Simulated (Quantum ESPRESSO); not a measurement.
# Energy of ErSi along an even scaling of the cell

System: ErSi (4 atoms in the cell).
Method: Kohn-Sham DFT of a periodic cell, PBEsol, SSSP 1.3 efficiency PBE, spin-polarised (Quantum ESPRESSO 7.5).

The 5 runs differ only in the geometry, by an even scaling of the cell at fixed fractional positions. The structure derives from an entry of the Crystallography Open Database.

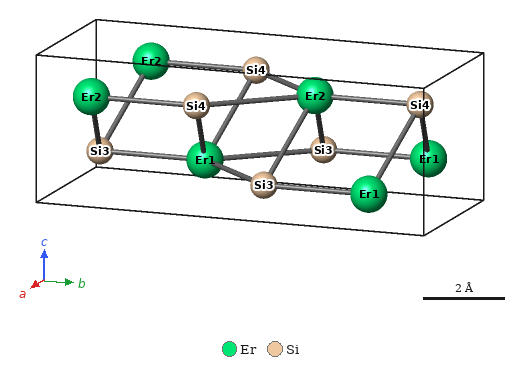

Figure 1. The structure of run 3 (ball-and-stick view of the cell 2 times as large as that of the calculation, set on its symmetry axes, seen slightly off an axis; atoms are numbered from 1 in the order of the input). An atom can appear more than once, as a periodic image.

**Input of run 3**
```
&CONTROL
  calculation = 'scf'
  prefix = 'pwscf'
  outdir = './tmp'
  pseudo_dir = './pseudo'
  tprnfor = .true.
  tstress = .true.
  disk_io = 'nowf'
/
&SYSTEM
  ibrav = 0
  nat = 4
  ntyp = 2
  ecutwfc = 55
  ecutrho = 440
  nbnd = 39
  input_dft = 'pbesol'
  occupations = 'smearing'
  smearing = 'fd'
  degauss = 0.00367493
  nspin = 2
  starting_magnetization(1) = 0.1364
  starting_magnetization(2) = 0
/
&ELECTRONS
  conv_thr = 8d-10
  electron_maxstep = 120
  mixing_beta = 0.3
/
ATOMIC_SPECIES
Er   167.2590 Er.paw.z_22.atompaw.wentzcovitch.v1.2.upf
Si    28.0850 Si.pbe-n-rrkjus_psl.1.0.0.UPF
CELL_PARAMETERS angstrom
   2.0834223946   -5.1417573424    0.0000000000
   2.0834223946    5.1417573424    0.0000000000
   0.0000000000    0.0000000000    3.7536368197
ATOMIC_POSITIONS crystal
Er     0.1420000000    0.8580000000    0.2500000000
Er     0.8580000000    0.1420000000    0.7500000000
Si     0.4130000000    0.5870000000    0.2500000000
Si     0.5870000000    0.4130000000    0.7500000000
K_POINTS automatic
7 7 7 0 0 0
```

Command:
```bash
OMP_NUM_THREADS=1 mpirun -n 2 pw.x -nk 2 -in pw.in > pw.out
```

Lattice vectors (Å) and fractional positions of run 3:
```
   2.083422   -5.141757    0.000000
   2.083422    5.141757    0.000000
   0.000000    0.000000    3.753637
Er  0.142000  0.858000  0.250000
Er  0.858000  0.142000  0.750000
Si  0.413000  0.587000  0.250000
Si  0.587000  0.413000  0.750000
```

Run 4 differs from it as follows:
```diff
-   2.0834223946   -5.1417573424    0.0000000000
-   2.0834223946    5.1417573424    0.0000000000
-   0.0000000000    0.0000000000    3.7536368197
+   2.0975000000   -5.1765000000    0.0000000000
+   2.0975000000    5.1765000000    0.0000000000
+   0.0000000000    0.0000000000    3.7790000000
```

**Results, with one run withheld**

```tsv
run	volume per atom (Å³)	free energy per atom, from the lowest run given (meV)	pressure (GPa)
1	19.285	34.37	7.36
2	19.695	18.26	5.06
3	20.105	7.50	3.05
4	20.516	?	?
5	20.926	0.00	−0.23
```

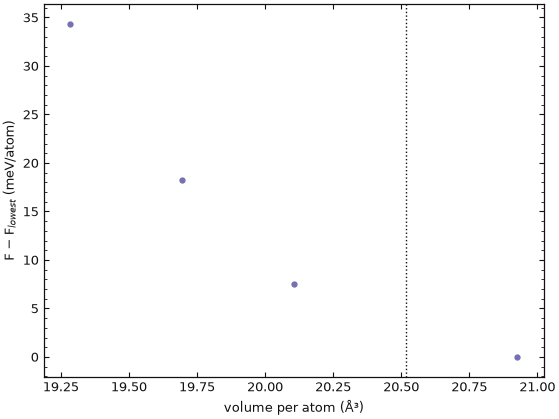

Figure 2. Free energy per atom of the runs given; the dotted line marks run 4.

What should run 4 give?

A quadratic polynomial in V^(−2/3) (the Birch–Murnaghan form), fitted to the 4 runs given, misses them by under 0.01 meV per atom. With x = V^(−2/3) − 0.13578 Å⁻², it reads F = 10.081 + 5214.2 x + 6.7224e+05 x² (meV per atom). At run 4 it gives 1.55 meV per atom, and the run itself gives 1.57. The slope of the fit gives a pressure −dF/dV of 1.43 GPa there, and the run prints 1.41 GPa. The fit has its minimum at 20.875 Å³ per atom, where V d²F/dV² gives 79.8 GPa. Cell shape and fractional positions are held, so this is the stiffness under even scaling; the relaxed bulk modulus wasn't computed.

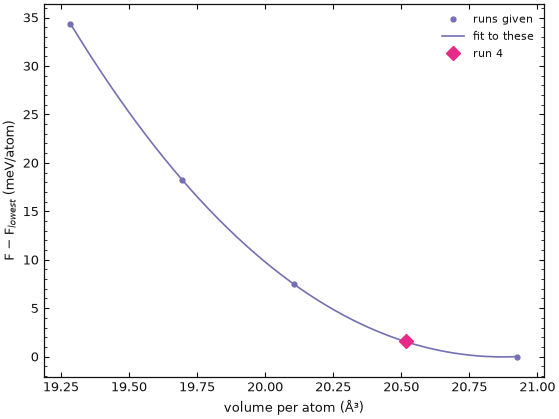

Figure 3. The fit and the withheld run.

**Some lines of the output (run 4)**
```
[...]
     total energy              =   -1778.09168967 Ry
     total energy              =   -1778.09168537 Ry
     total energy              =   -1778.09162033 Ry
     total energy              =   -1778.09166733 Ry
     total energy              =   -1778.09167341 Ry
     total energy              =   -1778.09167454 Ry
     total energy              =   -1778.09167485 Ry
     total energy              =   -1778.09167489 Ry
     total energy              =   -1778.09167490 Ry
     the Fermi energy is    12.9985 ev
!    total energy              =   -1778.09167490 Ry
     The total energy is F=E-TS. E is the sum of the following terms:
     Computing stress (Cartesian axis) and pressure
          total   stress  (Ry/bohr**3)                   (kbar)     P=       14.14
```

Notes: Further notes kept with the run: potentials made for another functional. Points of doubt noted for this run: potentials made for another functional.

Timing: 5 timed runs behind this (PBEsol single point; inputs of 4 atoms) took 16 to 20 min of wall time each (median 19 min), on 2 MPI ranks of Intel Xeon at 2.5 GHz (Skylake/Cascade Lake). The hosts were shared, so the times are rough.
